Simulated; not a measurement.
**Nudged elastic band of Al16P16H (charge −1) (part 1 of 3)**

- system: Al16P16H (defect cell, 33 atoms in the cell, total charge −1)
- method: DFT PBEsol, scalar-relativistic, plane waves, PAW, no spin polarisation

The structure derives from a Materials Project entry. It belongs to a series of runs on one base structure; here: climbing-image band for the jump of H by 3.82 A.

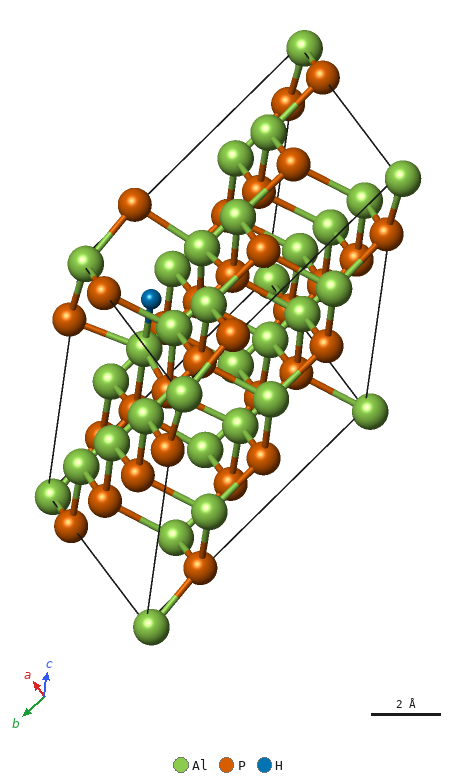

Fig. 1: The input geometry (ball-and-stick view of the cell of the calculation, seen at an oblique angle).

**Results in brief**

- outcome: converged
- highest image above the start: 1.356 eV
- highest image above the end: 1.356 eV
- electrons treated: 130
- hardware: 4 threads of Arm Neoverse V2, 24 GiB of memory available, shared host
- wall time: 7.8 min (CPU time 21 min)
- peak memory: 2.8 GiB

Whether the highest image is a saddle point, and of what order, was not checked.

**The input**
```yaml
crystal:
  lattice:
    - [-5.4711284545, 5.4711284545, -5.4711284545]
    - [5.4711284545, -5.4711284545, -5.4711284545]
    - [-5.4711284545, -5.4711284545, 5.4711284545]
  atoms:
    - { symbol: Al, position: [0.4949921686, 0.2465297247, 0.246553414] }
    - { symbol: Al, position: [0.2479081169, 0.2478996565, 0.496805964] }
    - { symbol: Al, position: [-0.0014387415, 0.2535203108, 0.7500080902] }
    - { symbol: Al, position: [0.7499880159, -0.0036809547, 0.253323175] }
    - { symbol: Al, position: [0.7499911287, 0.25215596, -0.001013132] }
    - { symbol: Al, position: [0.5014904184, 0.0049561233, 0.5015079085] }
    - { symbol: Al, position: [0.2535345651, -0.0014003036, 0.7500058133] }
    - { symbol: Al, position: [-0.003757548, 0.7499795511, 0.2532616715] }
    - { symbol: Al, position: [0.9808505605, 0.9808698232, 0.9804081876] }
    - { symbol: Al, position: [0.7500138274, 0.7500168075, 0.5315795883] }
    - { symbol: Al, position: [0.5189795862, 0.750028638, 0.7495756165] }
    - { symbol: Al, position: [0.2464936325, 0.4950347623, 0.2465085085] }
    - { symbol: Al, position: [0.2521126494, 0.7499831925, -0.0010499733] }
    - { symbol: Al, position: [0.0049755683, 0.5015312129, 0.5015546352] }
    - { symbol: Al, position: [0.7500088713, 0.5189197397, 0.7495601177] }
    - { symbol: Al, position: [0.5038003051, 0.5037919309, 0.007012957] }
    - { symbol: P, position: [0.5000699565, -0.0001921302, 0.2497929316] }
    - { symbol: P, position: [0.2496939689, -9.82202e-05, 0.4996464807] }
    - { symbol: P, position: [0.0090830811, 0.0090775718, 0.7518050165] }
    - { symbol: P, position: [0.7500158729, 0.7500485866, 0.2652023007] }
    - { symbol: P, position: [0.7499650519, 0.0055738548, 0.0068718144] }
    - { symbol: P, position: [0.490936455, 0.7499729383, 0.4927790147] }
    - { symbol: P, position: [0.259041096, 0.7500610423, 0.7506889888] }
    - { symbol: P, position: [-0.0001985492, 0.5001143621, 0.2498254343] }
    - { symbol: P, position: [0.005535919, 0.7499556728, 0.0068258853] }
    - { symbol: P, position: [0.7499791794, 0.4909438544, 0.4927956653] }
    - { symbol: P, position: [0.4944733297, 0.4944641613, 0.7512651345] }
    - { symbol: P, position: [0.2408538754, 0.2408949396, 0.241524282] }
    - { symbol: P, position: [0.2503458591, 0.5002133851, -5.8133e-06] }
    - { symbol: P, position: [-6.53981e-05, 0.2497375932, 0.4996885273] }
    - { symbol: P, position: [0.750019505, 0.2589898265, 0.7506815175] }
    - { symbol: P, position: [0.5002086979, 0.2503533001, 3.20741e-05] }
    - { symbol: H, position: [0.750113499, 0.7502111615, 0.7443972229] }
total_charge: -1
basis:
  ecutwfc: 420
  xc_grid: 2
kpoints:
  mp_grid: { grid: [2, 2, 2], shift: [0.5, 0.5, 0.5] }
hamiltonian:
  xc: pbesol
scf:
  occupations: { method: gaussian, width: 0.02 }
output:
  forces: true
neb:
  images: 5
  f_tol: 0.05
  max_iterations: 70
  order_check: false
  final_atoms:
    - { symbol: Al, position: [0.5035063675, 0.250014876, 0.2485411298] }
    - { symbol: Al, position: [0.2485095816, 0.2500174902, 0.5034657049] }
    - { symbol: Al, position: [-8.8713e-06, 0.2495512464, 0.7689108684] }
    - { symbol: Al, position: [0.7514387415, 0.0014468317, 0.2549590523] }
    - { symbol: Al, position: [0.7691494395, 0.2495576271, 1.92627e-05] }
    - { symbol: Al, position: [0.4978873506, -0.0031626226, 0.4978705431] }
    - { symbol: Al, position: [0.2550078314, 0.0015612454, 0.7515375561] }
    - { symbol: Al, position: [1.19841e-05, 0.7533351591, 0.2463310294] }
    - { symbol: Al, position: [0.9999861726, 1.031565761, 1.0000029802] }
    - { symbol: Al, position: [0.7450244317, 0.7465790669, 0.4965556446] }
    - { symbol: Al, position: [0.4964654349, 0.7464712482, 0.7450651313] }
    - { symbol: Al, position: [0.2310204138, 0.4805960302, 0.2310490517] }
    - { symbol: Al, position: [0.2461996949, 0.7532126519, -8.3742e-06] }
    - { symbol: Al, position: [8.8713e-06, 0.4989957393, 0.5021648313] }
    - { symbol: Al, position: [0.753757548, 0.5070192195, 0.7537370991] }
    - { symbol: Al, position: [0.5020918831, 0.4988978471, -8.4604e-06] }
    - { symbol: P, position: [0.4996541409, -0.0003516724, 0.2498675259] }
    - { symbol: P, position: [0.2499300435, -0.0002770249, 0.4997379133] }
    - { symbol: P, position: [2.08206e-05, -0.0071835141, 0.7409646749] }
    - { symbol: P, position: [0.7500653981, 0.7497539253, 0.2498029913] }
    - { symbol: P, position: [0.7409169189, -0.0072780645, -5.5093e-06] }
    - { symbol: P, position: [0.490958904, 0.7416478928, 0.4910199463] }
    - { symbol: P, position: [0.2497913021, 0.7498233762, 0.7501446021] }
    - { symbol: P, position: [3.49481e-05, 0.5069067625, 0.2556088028] }
    - { symbol: P, position: [-1.58729e-05, 0.7651864277, 3.27136e-05] }
    - { symbol: P, position: [0.7501985492, 0.5000239835, 0.5003129114] }
    - { symbol: P, position: [0.5003060311, 0.4999525118, 0.750207811] }
    - { symbol: P, position: [0.259063545, 0.2518425597, 0.2590364834] }
    - { symbol: P, position: [0.2555266703, 0.5067918048, -9.1684e-06] }
    - { symbol: P, position: [-1.9505e-05, 0.2506620125, 0.5089703215] }
    - { symbol: P, position: [0.744464081, 0.2512899663, 0.7444197538] }
    - { symbol: P, position: [0.5091461246, 0.2506704067, 4.10642e-05] }
    - { symbol: H, position: [0.999886501, 1.2442837239, 1.0000976625] }
```

Command:
```bash
dft run input.yaml --threads 4 --pin off --max-ram 8192MiB --backend cpu --events-out ev --progress --plain --runs-dir out
```

**Output**
```
Warning: neb: disabling space-group detection — the band's intermediate images generally break the endpoint symmetry, so no spatial operation reduces the k-mesh or symmetrises the density, except that a semilocal band can use its path's symmetry ahead of convergence; time reversal is kept, so that k and −k are solved as one point where they differ and the mesh holds both, and exact exchange and, on two spinor components, a DFT+U term hold to it where the run has them: on two components no moment then forms, and a state that bears one, which a typed moment (crystal.atoms[].spin; refused beside efield: under a hybrid functional) reaches, can lie lower, under hf by electronvolts; crystal.symmetry.detect: false (a key that needs symmetry detection or time reversal refuses this as the deck is read) with time_reversal: false beside it drops time reversal too
Engine: dft, aarch64-unknown-linux-gnu
Pseudopotentials: kind: paw
Pseudopotential: Al, paw, valence charge 3, recommended cutoff 420 eV (normal), Al.paw
Pseudopotential: P, paw, valence charge 5, recommended cutoff 420 eV (normal), P.paw
Pseudopotential: H, paw, valence charge 1, recommended cutoff 420 eV (normal), H.paw
Functional definition: PBEsol
  exchange = pbesol_x
  correlation = pbesol_c
parallel-image band execution: 4 concurrent image workers
NEB image 0
Crystal: 33 atoms, lattice volume = 655.075 Å³
Basis set: ecut = 420 eV, 12839 PW (Γ), exchange–correlation on 128×128×128 points (8 copies of the dense FFT grid, shifted against one another)
Bands: 98, of which v1, the nominal top of the filled ones, is band 65 counted from 1 (64 counted from 0)
Symmetry: 1 space group operations
k-points: 4 of 8 (time reversal used)
Non-local potential: Al, projectors of the file, l = 0: 2, l = 1: 2, l = 2: 1
Non-local potential: P, projectors of the file, l = 0: 2, l = 1: 2, l = 2: 2
Non-local potential: H, projectors of the file, l = 0: 2, l = 1: 1
PAW form: soft (Blöchl's): semilocal exchange-correlation on the pseudo side does not see the compensation charge
PAW frozen core: Al, regenerated for the run's functional, and the local potential with it (the file was generated under x = pbe(κ = 0.804, μ = 0.2195149727645171), c = pbe(β = 0.06672455060314922))
PAW frozen core: P, regenerated for the run's functional, and the local potential with it (the file was generated under x = pbe(κ = 0.804, μ = 0.2195149727645171), c = pbe(β = 0.06672455060314922))
PAW one-centre angular grid: Al, 110 points (default); XC on 64 Gauss nodes
PAW one-centre angular grid: P, 110 points (default); XC on 64 Gauss nodes
PAW one-centre angular grid: H, 110 points (default); XC on 64 Gauss nodes
Initial density: superposition of atomic densities (neutral atoms scaled as one to the charged cell's electrons: chi_scale 0, normalization atom), corrected by the library's trained network
Initial wavefunctions: pseudopotential atomic-orbital guess
Functional: x = pbesol(κ = 0.804, μ = 0.12345679012345678), c = pbesol(β = 0.046)
SCF iter   1: F=—  HF=-20260.610544 eV  |F-HF|=—  |Δ(HF+E_count)|=         —  Δρ=5.50e-3  dr2=3.87e-1  ethr=1.77e-3  ⟨swp⟩=8.5  Hψ=2116  notcnv=0  defer=56
preconditioner: auto → Resta (q_TF=auto, 2.084 Å⁻¹)  ε∞=4.9  [insulator: Δε(μ)=2.047 eV  Ē_g=8.404 eV  σ=0.020 eV  W_gap=1.00  n_scr=86 (ndim 8)  ℏωp=16.5 eV  f_vac=0.000  D(μ)=0.00/eV (n_scr^D=0)  ε∞_Penn≈4.9]
SCF iter   2: F=—  HF=-20260.507747 eV  |F-HF|=—  |Δ(HF+E_count)|=   1.03e-1  Δρ=2.43e-3  dr2=7.29e-2  ethr=2.97e-4  ⟨swp⟩=3.0  Hψ=687  notcnv=0  defer=105
SCF iter   3: F=—  HF=-20260.490355 eV  |F-HF|=—  |Δ(HF+E_count)|=   1.74e-2  Δρ=6.01e-4  dr2=3.63e-3  ethr=5.61e-5  ⟨swp⟩=3.5  Hψ=561  notcnv=0  defer=105
SCF iter   4: F=—  HF=-20260.490923 eV  |F-HF|=—  |Δ(HF+E_count)|=   5.68e-4  Δρ=1.10e-4  dr2=1.49e-4  ethr=2.80e-6  ⟨swp⟩=2.2  Hψ=462  notcnv=0  defer=105
SCF iter   5: F=—  HF=-20260.491003 eV  |F-HF|=—  |Δ(HF+E_count)|=   8.04e-5  Δρ=3.72e-5  dr2=1.08e-5  ethr=1.15e-7  ⟨swp⟩=2.0  Hψ=547  notcnv=0  defer=105
SCF iter   6: F=—  HF=-20260.491144 eV  |F-HF|=—  |Δ(HF+E_count)|=   1.41e-4  Δρ=4.83e-6  dr2=2.82e-7  ethr=8.33e-9  ⟨swp⟩=2.0  Hψ=530  notcnv=0  defer=105
SCF iter   7: F=-20260.491144 eV  HF=-20260.491144 eV  |F-HF|=3.57e-9  |Δ(HF+E_count)|=   5.73e-8  Δρ=1.40e-6  dr2=2.07e-8  ethr=7.69e-11  ⟨swp⟩=5.8  Hψ=1183  notcnv=0
SCF 1 converged in 7 iterations: F = -20260.491144 eV  dr2 = 2.07e-8
  greatest PAW one-centre occupation: 0.781 electrons in one spin orbital (limit 2), on the P atom at site 19 (counted from 0), in its partial waves of l = 0
NSCF: frozen V_eff on 4 k-points
NEB image 6
SCF iter   1: F=—  HF=-20260.610667 eV  |F-HF|=—  |Δ(HF+E_count)|=         —  Δρ=5.50e-3  dr2=3.87e-1  ethr=1.77e-3  ⟨swp⟩=8.5  Hψ=2112  notcnv=0  defer=54
SCF iter   2: F=—  HF=-20260.507754 eV  |F-HF|=—  |Δ(HF+E_count)|=   1.03e-1  Δρ=2.43e-3  dr2=7.29e-2  ethr=2.98e-4  ⟨swp⟩=3.0  Hψ=687  notcnv=0  defer=105
SCF iter   3: F=—  HF=-20260.490307 eV  |F-HF|=—  |Δ(HF+E_count)|=   1.74e-2  Δρ=6.02e-4  dr2=3.68e-3  ethr=5.60e-5  ⟨swp⟩=3.5  Hψ=549  notcnv=0  defer=105
SCF iter   4: F=—  HF=-20260.490908 eV  |F-HF|=—  |Δ(HF+E_count)|=   6.01e-4  Δρ=1.13e-4  dr2=1.57e-4  ethr=2.83e-6  ⟨swp⟩=2.0  Hψ=463  notcnv=0  defer=105
SCF iter   5: F=—  HF=-20260.490987 eV  |F-HF|=—  |Δ(HF+E_count)|=   7.96e-5  Δρ=3.76e-5  dr2=1.09e-5  ethr=1.21e-7  ⟨swp⟩=2.0  Hψ=521  notcnv=0  defer=105
SCF iter   6: F=—  HF=-20260.491144 eV  |F-HF|=—  |Δ(HF+E_count)|=   1.57e-4  Δρ=4.99e-6  dr2=2.70e-7  ethr=8.40e-9  ⟨swp⟩=2.0  Hψ=531  notcnv=0  defer=105
SCF iter   7: F=-20260.491144 eV  HF=-20260.491144 eV  |F-HF|=6.39e-9  |Δ(HF+E_count)|=   5.35e-8  Δρ=1.45e-6  dr2=2.31e-8  ethr=7.69e-11  ⟨swp⟩=5.0  Hψ=1180  notcnv=0
SCF 2 converged in 7 iterations: F = -20260.491144 eV  dr2 = 2.31e-8
[... from here on the iterations of each SCF are left out, up to the last one ...]
NSCF: frozen V_eff on 4 k-points
NEB end point (image 0): max|allowed force component| = 8.251e-3 eV/Å (the criterion of neb.relax_end_points is 1.000e-2)
NEB end point (image 6): max|allowed force component| = 8.251e-3 eV/Å (the criterion of neb.relax_end_points is 1.000e-2)
NEB image 1
preconditioner: auto → Resta (q_TF=auto, 2.084 Å⁻¹)  ε∞=4.9  [insulator: Δε(μ)=1.638 eV  Ē_g=8.399 eV  σ=0.020 eV  W_gap=1.00  n_scr=86 (ndim 8)  ℏωp=16.5 eV  f_vac=0.000  D(μ)=0.00/eV (n_scr^D=0)  ε∞_Penn≈4.9]
SCF 3 converged in 7 iterations: F = -20260.005636 eV  dr2 = 4.02e-8
NEB image 2
preconditioner: auto → Resta (q_TF=auto, 2.084 Å⁻¹)  ε∞=4.9  [insulator: Δε(μ)=1.004 eV  Ē_g=8.392 eV  σ=0.020 eV  W_gap=1.00  n_scr=86 (ndim 8)  ℏωp=16.5 eV  f_vac=0.000  D(μ)=0.00/eV (n_scr^D=0)  ε∞_Penn≈4.9]
SCF 4 converged in 8 iterations: F = -20258.421529 eV  dr2 = 1.12e-8
NEB image 3
preconditioner: auto → Resta (q_TF=auto, 2.084 Å⁻¹)  ε∞=4.9  [insulator: Δε(μ)=0.312 eV  Ē_g=8.389 eV  σ=0.020 eV  W_gap=1.00  n_scr=86 (ndim 8)  ℏωp=16.5 eV  f_vac=0.000  D(μ)=0.00/eV (n_scr^D=0)  ε∞_Penn≈4.9]
SCF 5 converged in 11 iterations: F = -20256.470913 eV  dr2 = 4.31e-9
NEB image 4
preconditioner: auto → Resta (q_TF=auto, 2.084 Å⁻¹)  ε∞=4.9  [insulator: Δε(μ)=0.983 eV  Ē_g=8.395 eV  σ=0.020 eV  W_gap=1.00  n_scr=86 (ndim 8)  ℏωp=16.5 eV  f_vac=0.000  D(μ)=0.00/eV (n_scr^D=0)  ε∞_Penn≈4.9]
SCF 6 converged in 8 iterations: F = -20257.863324 eV  dr2 = 1.13e-8
NEB image 5
preconditioner: auto → Resta (q_TF=auto, 2.084 Å⁻¹)  ε∞=4.9  [insulator: Δε(μ)=1.643 eV  Ē_g=8.400 eV  σ=0.020 eV  W_gap=1.00  n_scr=86 (ndim 8)  ℏωp=16.5 eV  f_vac=0.000  D(μ)=0.00/eV (n_scr^D=0)  ε∞_Penn≈4.9]
SCF 7 converged in 7 iterations: F = -20259.879426 eV  dr2 = 4.34e-8
NEB iter   1: max|band force component| = 1.079e1 eV/Å  barrier→ = 4.0202 eV  barrier← = 4.0202 eV  Δτ_max = 0.1937 Å  (55 SCF iters)
NEB image 1
Initial density: handed on by an earlier stage of this run
Initial wavefunctions: those handed on with the density
preconditioner: auto → Resta (q_TF=auto, 2.084 Å⁻¹)  ε∞=4.8  [insulator: Δε(μ)=1.655 eV  Ē_g=8.443 eV  σ=0.020 eV  W_gap=1.00  n_scr=86 (ndim 8)  ℏωp=16.5 eV  f_vac=0.000  D(μ)=0.00/eV (n_scr^D=0)  ε∞_Penn≈4.8]
SCF 8 converged in 6 iterations: F = -20260.203878 eV  dr2 = 8.25e-8
NEB image 2
preconditioner: auto → Resta (q_TF=auto, 2.084 Å⁻¹)  ε∞=4.8  [insulator: Δε(μ)=0.962 eV  Ē_g=8.436 eV  σ=0.020 eV  W_gap=1.00  n_scr=86 (ndim 8)  ℏωp=16.5 eV  f_vac=0.000  D(μ)=0.00/eV (n_scr^D=0)  ε∞_Penn≈4.8]
SCF 9 converged in 7 iterations: F = -20259.236285 eV  dr2 = 3.80e-8
```
